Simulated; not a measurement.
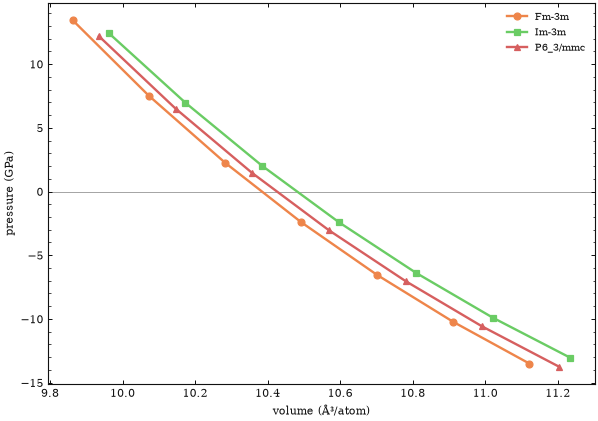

How it was computed, with an electronic-structure code: all-electron LAPW DFT, collinear spins; energies at scaled volumes of the given cell, shape and fractions fixed, counted from the fit's minimum, third-order Birch-Murnaghan fit. Level: PBEsol, collinear spin.

| setting | value |
| --- | --- |
| occupations | Fermi–Dirac |
| smearing width | 0.05 eV |
| potentials | all electron LAPW, scalar relativistic |

Figure. Pressure against volume, with one curve for each structure, for Ni.

Settings that differ: Fm-3m: k mesh 13×13×13; Im-3m: k mesh 13×13×13; P6_3/mmc: k mesh 12×12×7.

The fitted equilibrium volumes, smallest first, are Fm-3m 10.381, P6_3/mmc 10.423, Im-3m 10.478 Å³/atom. The fitted bulk moduli, smallest first, are Im-3m 220.2, P6_3/mmc 226.4, Fm-3m 231.6 GPa. For Fm-3m, the pressure falls from 13.44 GPa at volume 9.86 Å³/atom to −13.50 GPa at 11.12 Å³/atom, and changes sign near 10.38 Å³/atom. For Im-3m, the pressure falls from 12.44 GPa at volume 9.96 Å³/atom to −13.03 GPa at 11.23 Å³/atom, and changes sign near 10.48 Å³/atom. For P6_3/mmc, the pressure falls from 12.19 GPa at volume 9.93 Å³/atom to −13.74 GPa at 11.20 Å³/atom, and changes sign near 10.43 Å³/atom.

Cost: 3 timed runs behind this (PBEsol equation of state) took 51 s to 4.2 min of wall time each, on 2 threads of various AMD EPYC, Arm Neoverse and Intel Xeon processors. The hosts were shared, and the program was a development build.
